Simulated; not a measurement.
```
Si Se
1.0
     6.44464    0.00000    0.00000
     0.00000    8.97071    0.00000
     0.00000    0.00000    5.86360
Si Se
4 8
Cartesian
  0.0000 0.0000 4.3977
  3.2223 4.4854 1.4659
  0.0000 0.0000 1.4659
  3.2223 4.4854 4.3977
  1.9191 5.6646 0.0000
  5.1415 1.1793 2.9318
  4.5255 3.3061 0.0000
  1.3032 7.7914 2.9318
  1.3032 1.1793 0.0000
  4.5255 5.6646 2.9318
  1.9191 3.3061 2.9318
  5.1415 7.7914 0.0000
```

Space group Ibam; started from the SiSe2 prototype.

Computed with an electronic-structure code, DFT PBEsol, scalar-relativistic, plane waves, PAW.

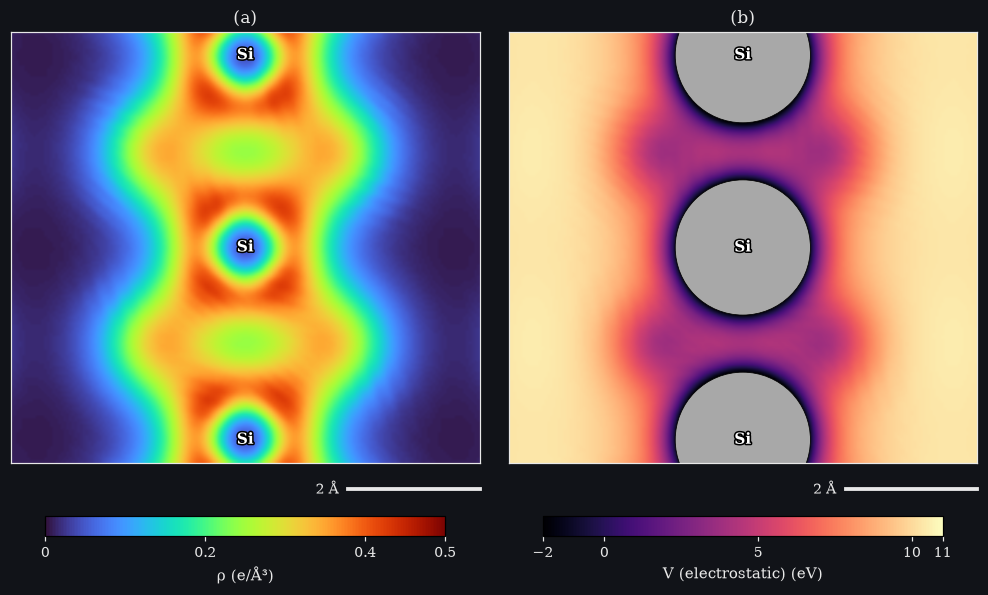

SiSe2. (a) valence pseudo-density; (b) electrostatic potential energy of an electron on the (010) plane of the conventional cell. Grey discs cover the atomic cores in the potential map.

The density is the valence pseudo-density of a PAW calculation; it isn't the true density close to the nuclei.

Question: What do the fields say about this system?

Answer:
- The section cuts through Si sites.
- Between the atoms the lowest density in this plane is 0.006 e/Å³.
- Outside the cores the potential energy rises away from the atoms and is highest about 2.2 Å from the nearest atoms; its zero is arbitrary.

Question: Does the calculation give a band gap?

Answer: It is gapped, with a Kohn–Sham gap of 1.6 eV at the computed k-points, an upper bound to the gap of this method.

The PBEsol single point behind this (6 atoms in its input) took 15 s on 8 threads of Intel Xeon Platinum 8259CL (Skylake/Cascade Lake), with a peak memory of 1.3 GiB. Launch command: `dft run input.yaml --threads 8 --pin off --max-ram 15360MiB --backend cpu --events-out ev --progress --plain --runs-dir out`. The host was shared with other jobs. The program was a development build.
